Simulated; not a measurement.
**Geometry relaxation of InP (part 1 of 2)**

System: InP (slab, 24 atoms in the cell).
Method: DFT PBE-D3(BJ), scalar-relativistic, plane waves, PAW, PAW set soft_1, no spin polarisation.

The structure derives from an entry of the Crystallography Open Database. The input holds or restrains some coordinates. It belongs to a series of runs on one base structure; here: start relaxed.

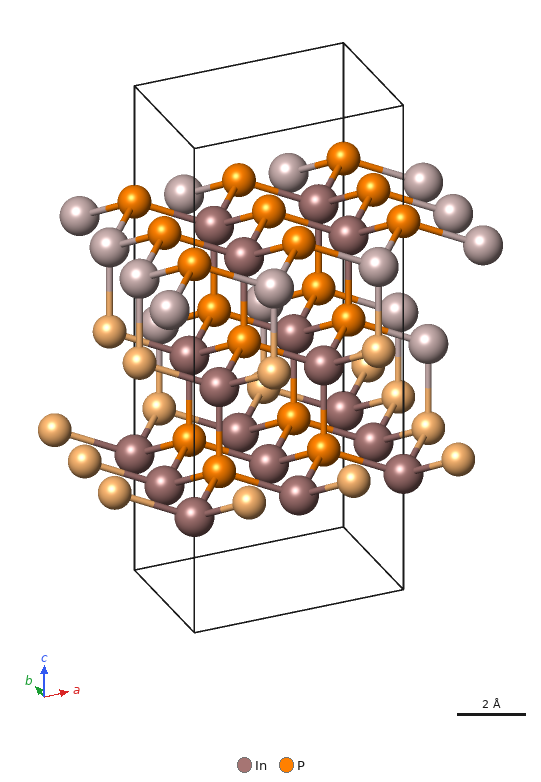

*The structure as given in the input (ball-and-stick view of the cell of the calculation, with the vacuum cut short, seen slightly off an axis; neighbours outside the cell are drawn fainter). An atom can appear more than once, as a periodic image.*

Near neighbours in the periodic cell (some may lie outside the picture): In has 3 P at 2.55 Å; P has 4 In at 2.55 Å; In has 4 P at 2.55 Å; P has 3 In at 2.55 Å.

### Results in brief

| quantity | value |
| --- | --- |
| outcome | converged under the restraints of the input |
| electrons treated | 216 |
| free energy | −76246.7627 eV |
| Fermi energy | 1.877 eV |
| final volume | 1116.15 Å³ |
| largest force (length of the vector) at the end, held atoms and coordinates included | 0.227 eV/Å |
| hardware | 4 threads of Intel Xeon @ 2.90GHz (Ice Lake), 16 GiB of memory available, shared host |
| wall time | 26 s (CPU time 82 s) |
| peak memory | 1.8 GiB |

### Remarks

The input asks for low accuracy.

### Input file
```yaml
accuracy: low
crystal:
  lattice:
    - [8.315576, 0.0, 0.0]
    - [4.157788, 7.2015, 0.0]
    - [0.0, 0.0, 18.638344]
  atoms:
    - { symbol: In, position: [0.0, 0.0, 0.0536528] }
    - { symbol: P, position: [0.1666667, 0.1666667, 0.0991883] }
    - { symbol: In, position: [0.0, 0.5, 0.0536528] }
    - { symbol: P, position: [0.1666667, 0.6666667, 0.0991883] }
    - { symbol: In, position: [0.5, 0.0, 0.0536528] }
    - { symbol: P, position: [0.6666667, 0.1666667, 0.0991883] }
    - { symbol: In, position: [0.5, 0.5, 0.0536528] }
    - { symbol: P, position: [0.6666667, 0.6666667, 0.0991883] }
    - { symbol: In, position: [0.6666667, 0.6666667, 0.2357945] }
    - { symbol: P, position: [0.8333333, 0.8333333, 0.28133] }
    - { symbol: In, position: [0.6666667, 0.1666667, 0.2357945] }
    - { symbol: P, position: [0.8333333, 0.3333333, 0.28133] }
    - { symbol: In, position: [0.1666667, 0.6666667, 0.2357945] }
    - { symbol: P, position: [0.3333333, 0.8333333, 0.28133] }
    - { symbol: In, position: [0.1666667, 0.1666667, 0.2357945] }
    - { symbol: P, position: [0.3333333, 0.3333333, 0.28133] }
    - { symbol: In, position: [0.3333333, 0.3333333, 0.4179362] }
    - { symbol: P, position: [0.5, 0.5, 0.4634716] }
    - { symbol: In, position: [0.3333333, 0.8333333, 0.4179362] }
    - { symbol: P, position: [0.5, 1.0, 0.4634716] }
    - { symbol: In, position: [0.8333333, 0.3333333, 0.4179362] }
    - { symbol: P, position: [0.0, 0.5, 0.4634716] }
    - { symbol: In, position: [0.8333333, 0.8333333, 0.4179362] }
    - { symbol: P, position: [0.0, 1.0, 0.4634716] }
basis:
  ecutwfc: 420.0
kpoints:
  mp_grid: { grid: [2, 2, 1] }
hamiltonian:
  xc: pbe
  dispersion: d3bj
  pseudopotentials: { kind: paw, paw: { folder: soft_1 } }
scf:
  occupations: { method: fermi_dirac, width: 0.15 }
  lower_state_search: "off"
relax:
  f_tol: 0.08
  max_steps: 25
  adjacent_minimum: "off"
  constraints: [{ sites: [0, 1, 2, 3, 4, 5, 6, 7] }]
```

Launch command:
```bash
dft run input.yaml --threads 4 --pin off --max-ram 10240MiB --backend cpu --events-out ev --progress --plain --runs-dir out
```

### The program's output
```
band count auto-derived: 137 (N_el = 216.0; filled up to band 108; 132 by the electrons, moments and atoms)
Engine: dft, x86_64-unknown-linux-gnu
Pseudopotentials: kind: paw
Pseudopotential: In, paw, valence charge 13, recommended cutoff 420 eV (normal), [file]
Pseudopotential: P, paw, valence charge 5, recommended cutoff 420 eV (normal), [file]
Functional definition: PBE
  parameter kappa = 0.804
  parameter beta = 0.06672455060314922
  exchange = pbe_x(kappa = kappa, mu = beta*pi^2/3)
  correlation = pbe_c(beta = beta)
Crystal: 24 atoms, lattice volume = 1116.150 Å³
Basis set: ecut = 420 eV, 21663 PW (Γ), exchange–correlation on 120×120×250 points (8 copies of the dense FFT grid, shifted against one another)
Bands: 137, of which v1, the nominal top of the filled ones, is band 108 counted from 1 (107 counted from 0)
Symmetry: 24 space group operations
Space group: P3m1 (ITA 156), of the structure as read, at distance tolerance 1.0e-4 Å
k-points: 2 of 4
Non-local potential: In, projectors of the file, l = 0: 2, l = 1: 2, l = 2: 2, l = 3: 1
Non-local potential: P, projectors of the file, l = 0: 2, l = 1: 2, l = 2: 1
PAW form: soft (Blöchl's): semilocal exchange-correlation on the pseudo side does not see the compensation charge
PAW one-centre angular grid: In, 590 points (default); XC on 64 Gauss nodes
PAW one-centre angular grid: P, 110 points (default); XC on 64 Gauss nodes
Initial density: superposition of atomic densities (neutral atoms: chi_scale 0, normalization atom)
Initial wavefunctions: pseudopotential atomic-orbital guess
Functional: x = pbe(κ = 0.804, μ = 0.2195149727645171), c = pbe(β = 0.06672455060314922)
SCF iter   1: F=—  HF=-76254.781560 eV  |F-HF|=—  |Δ(HF+E_count)|=         —  Δρ=3.21e-2  dr2=5.59e1  ethr=3.10e-3  ⟨swp⟩=9.0  Hψ=1411  notcnv=0
preconditioner: auto → Resta (q_TF=auto, 2.075 Å⁻¹)  ε∞=2.6  [insulator: Δε(μ)=1.153 eV  Ē_g=12.851 eV  σ=0.150 eV  W_gap=0.95  n_scr=174 (ndim 8)  ℏωp=16.3 eV  f_vac=0.396  D(μ)=0.32/eV (n_scr^D=0)  ε∞_Penn≈2.6  vacuum switching on, ρ_ref=1.2e-2 e/Å³]
SCF iter   2: F=—  HF=-76270.830903 eV  |F-HF|=—  |Δ(HF+E_count)|=    1.60e1  Δρ=4.47e-2  dr2=6.62e2  ethr=3.10e-3  ⟨swp⟩=10.5  Hψ=1106  notcnv=0  defer=7  recentre
preconditioner: auto → LDOS  [insulator: Δε(μ)=0.564 eV  Ē_g=12.991 eV  σ=0.150 eV  W_gap=0.68  n_scr=174 (ndim 8)  ℏωp=16.3 eV  f_vac=0.403  D(μ)=5.27/eV (n_scr^D=10)  ε∞_Penn≈2.6  β→1.0]
SCF iter   3: F=—  HF=-76250.983043 eV  |F-HF|=—  |Δ(HF+E_count)|=    1.98e1  Δρ=2.40e-2  dr2=3.92e1  ethr=3.10e-3  ⟨swp⟩=7.0  Hψ=808  notcnv=0
SCF iter   4: F=—  HF=-76246.785850 eV  |F-HF|=—  |Δ(HF+E_count)|=    4.20e0  Δρ=7.53e-3  dr2=3.34e0  ethr=3.10e-3  ⟨swp⟩=3.5  Hψ=463  notcnv=0  defer=7
SCF iter   5: F=—  HF=-76246.748411 eV  |F-HF|=—  |Δ(HF+E_count)|=   3.74e-2  Δρ=5.99e-3  dr2=7.91e0  ethr=1.54e-3  ⟨swp⟩=4.0  Hψ=413  notcnv=0  defer=8  recentre
SCF iter   6: F=—  HF=-76246.708225 eV  |F-HF|=—  |Δ(HF+E_count)|=   4.02e-2  Δρ=4.97e-3  dr2=3.46e0  ethr=1.54e-3  ⟨swp⟩=5.5  Hψ=351  notcnv=0  defer=2
SCF iter   7: F=—  HF=-76246.582337 eV  |F-HF|=—  |Δ(HF+E_count)|=   1.26e-1  Δρ=2.03e-3  dr2=7.18e-1  ethr=1.54e-3  ⟨swp⟩=1.0  Hψ=316  notcnv=0  defer=2
SCF iter   8: F=—  HF=-76246.556702 eV  |F-HF|=—  |Δ(HF+E_count)|=   2.56e-2  Δρ=3.02e-4  dr2=2.64e-3  ethr=3.32e-4  ⟨swp⟩=1.5  Hψ=268  notcnv=0  defer=2
SCF iter   9: F=—  HF=-76246.554909 eV  |F-HF|=—  |Δ(HF+E_count)|=   1.79e-3  Δρ=1.18e-4  dr2=6.15e-4  ethr=1.22e-6  ⟨swp⟩=3.5  Hψ=581  notcnv=0  defer=2
SCF iter  10: F=—  HF=-76246.554932 eV  |F-HF|=—  |Δ(HF+E_count)|=   2.30e-5  Δρ=4.76e-5  dr2=2.63e-4  ethr=2.84e-7  ⟨swp⟩=2.0  Hψ=280  notcnv=0  defer=2
SCF iter  11: F=—  HF=-76246.554932 eV  |F-HF|=—  |Δ(HF+E_count)|=   7.71e-8  Δρ=3.86e-5  dr2=2.46e-4  ethr=1.22e-7  ⟨swp⟩=1.0  Hψ=267  notcnv=0  defer=2
SCF iter  12: F=-76246.554916 eV  HF=-76246.554926 eV  |F-HF|=9.27e-6  |Δ(HF+E_count)|=   6.65e-6  Δρ=1.02e-5  dr2=1.01e-5  ethr=4.63e-8  ⟨swp⟩=3.0  Hψ=907  notcnv=0
SCF 1 converged in 12 iterations: F = -76246.554916 eV  dr2 = 1.01e-5
  greatest PAW one-centre occupation: 0.982 electrons in one spin orbital (limit 2), on the In atom at site 6 (counted from 0), in its partial waves of l = 2
relax step   1: F+E_penalty+E_count = -76246.55491630 eV  Δ(F+E_penalty+E_count) = +0.000e0 eV  max|allowed force component| = 5.875e-1 eV/Å  Δτ_max = 0.0000 Å  (12 SCF iters, dr2 threshold 1.00e-4 eV, accepted)
Initial density: handed on by an earlier stage of this run
Initial wavefunctions: those handed on with the density
iter 1 solved again at ethr=1.22e-4 eV; its pass at ethr=3.10e-3 eV (dr2=2.64e-1 eV) is discarded
SCF iter   1: F=—  HF=-76246.778715 eV  |F-HF|=—  |Δ(HF+E_count)|=         —  Δρ=4.47e-3  dr2=2.71e-1  ethr=1.22e-4  ⟨swp⟩=1.5  Hψ=1142  notcnv=0  defer=5
preconditioner: auto → LDOS  [insulator: Δε(μ)=0.417 eV  Ē_g=13.065 eV  σ=0.150 eV  W_gap=0.56  n_scr=174 (ndim 8)  ℏωp=16.3 eV  f_vac=0.400  D(μ)=11.48/eV (n_scr^D=50)  ε∞_Penn≈2.6  β→1.0]
SCF iter   2: F=—  HF=-76246.770672 eV  |F-HF|=—  |Δ(HF+E_count)|=   8.04e-3  Δρ=1.99e-3  dr2=5.30e-2  ethr=1.22e-4  ⟨swp⟩=2.0  Hψ=473  notcnv=0  defer=5
SCF iter   3: F=—  HF=-76246.758822 eV  |F-HF|=—  |Δ(HF+E_count)|=   1.18e-2  Δρ=6.99e-4  dr2=1.29e-2  ethr=2.46e-5  ⟨swp⟩=2.0  Hψ=470  notcnv=0  defer=5
SCF iter   4: F=—  HF=-76246.756371 eV  |F-HF|=—  |Δ(HF+E_count)|=   2.45e-3  Δρ=2.50e-4  dr2=1.62e-3  ethr=5.97e-6  ⟨swp⟩=2.0  Hψ=403  notcnv=0  defer=5
SCF iter   5: F=—  HF=-76246.756134 eV  |F-HF|=—  |Δ(HF+E_count)|=   2.37e-4  Δρ=6.25e-5  dr2=8.43e-5  ethr=7.49e-7  ⟨swp⟩=3.0  Hψ=484  notcnv=0  defer=5
SCF iter   6: F=-76246.756122 eV  HF=-76246.756121 eV  |F-HF|=3.39e-7  |Δ(HF+E_count)|=   1.26e-5  Δρ=1.50e-5  dr2=3.95e-6  ethr=9.99e-9  ⟨swp⟩=5.0  Hψ=1014  notcnv=0
SCF 2 converged in 6 iterations: F = -76246.756122 eV  dr2 = 3.95e-6
relax step   2: F+E_penalty+E_count = -76246.75612158 eV  Δ(F+E_penalty+E_count) = -2.012e-1 eV  max|allowed force component| = 9.865e-2 eV/Å  Δτ_max = 0.1529 Å  (6 SCF iters, dr2 threshold 2.16e-5 eV, accepted)
SCF iter   1: F=—  HF=-76246.763892 eV  |F-HF|=—  |Δ(HF+E_count)|=         —  Δρ=6.54e-4  dr2=5.68e-3  ethr=1.69e-5  ⟨swp⟩=3.0  Hψ=703  notcnv=0
preconditioner: auto → LDOS  [insulator: Δε(μ)=0.382 eV  Ē_g=13.065 eV  σ=0.150 eV  W_gap=0.52  n_scr=174 (ndim 8)  ℏωp=16.3 eV  f_vac=0.401  D(μ)=11.88/eV (n_scr^D=50)  ε∞_Penn≈2.6  β→1.0]
SCF iter   2: F=—  HF=-76246.763452 eV  |F-HF|=—  |Δ(HF+E_count)|=   4.40e-4  Δρ=2.50e-4  dr2=9.55e-4  ethr=2.63e-6  ⟨swp⟩=2.0  Hψ=490  notcnv=0
SCF iter   3: F=—  HF=-76246.763196 eV  |F-HF|=—  |Δ(HF+E_count)|=   2.56e-4  Δρ=9.31e-5  dr2=2.95e-4  ethr=4.42e-7  ⟨swp⟩=2.0  Hψ=451  notcnv=0
SCF iter   4: F=—  HF=-76246.763163 eV  |F-HF|=—  |Δ(HF+E_count)|=   3.31e-5  Δρ=3.51e-5  dr2=4.19e-5  ethr=1.37e-7  ⟨swp⟩=2.0  Hψ=393  notcnv=0
SCF iter   5: F=—  HF=-76246.762697 eV  |F-HF|=—  |Δ(HF+E_count)|=   4.66e-4  Δρ=1.03e-5  dr2=3.10e-6  ethr=1.94e-8  ⟨swp⟩=3.0  Hψ=486  notcnv=0
SCF iter   6: F=—  HF=-76246.762696 eV  |F-HF|=—  |Δ(HF+E_count)|=   4.09e-7  Δρ=2.77e-6  dr2=3.92e-7  ethr=1.44e-9  ⟨swp⟩=2.0  Hψ=426  notcnv=0
SCF iter   7: F=-76246.762696 eV  HF=-76246.762696 eV  |F-HF|=4.87e-8  |Δ(HF+E_count)|=   9.94e-9  Δρ=1.07e-6  dr2=6.48e-8  ethr=4.63e-11  ⟨swp⟩=5.0  Hψ=988  notcnv=0
SCF 3 converged in 7 iterations: F = -76246.762696 eV  dr2 = 6.48e-8
relax step   3: F+E_penalty+E_count = -76246.76269632 eV  Δ(F+E_penalty+E_count) = -6.575e-3 eV  max|allowed force component| = 1.906e-2 eV/Å  Δτ_max = 0.0205 Å  (7 SCF iters, accepted)
```

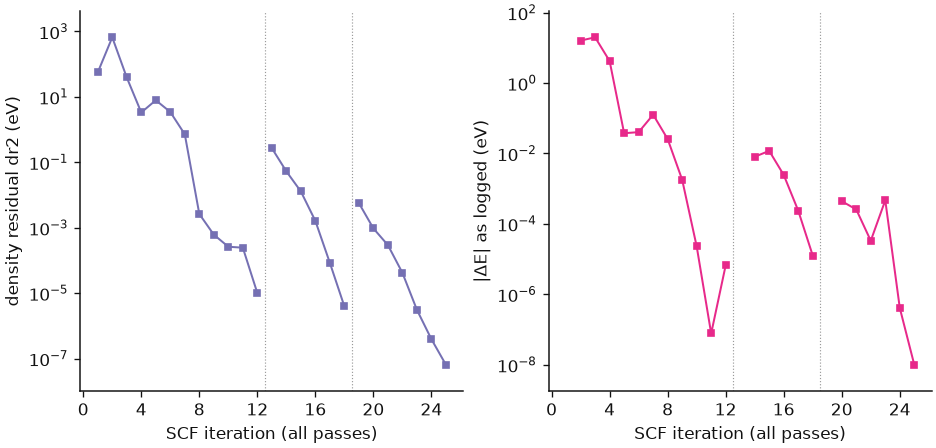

*Convergence of the self-consistent field: density residual dr2 and size of the energy change against the SCF iteration. The dotted lines part the SCF passes of the relaxation: geometry steps, rejected trials and re-solves on a re-selected basis.*

The passes take 12, 6 and 7 iterations.

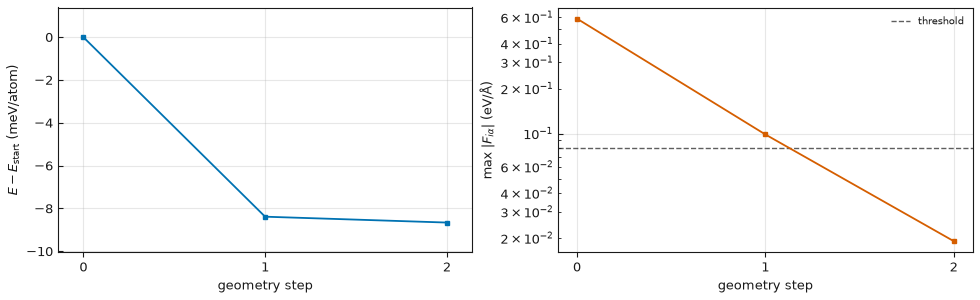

*Progress of the restrained relaxation, step by step (the first geometry is step 0 here and step 1 in the log).*
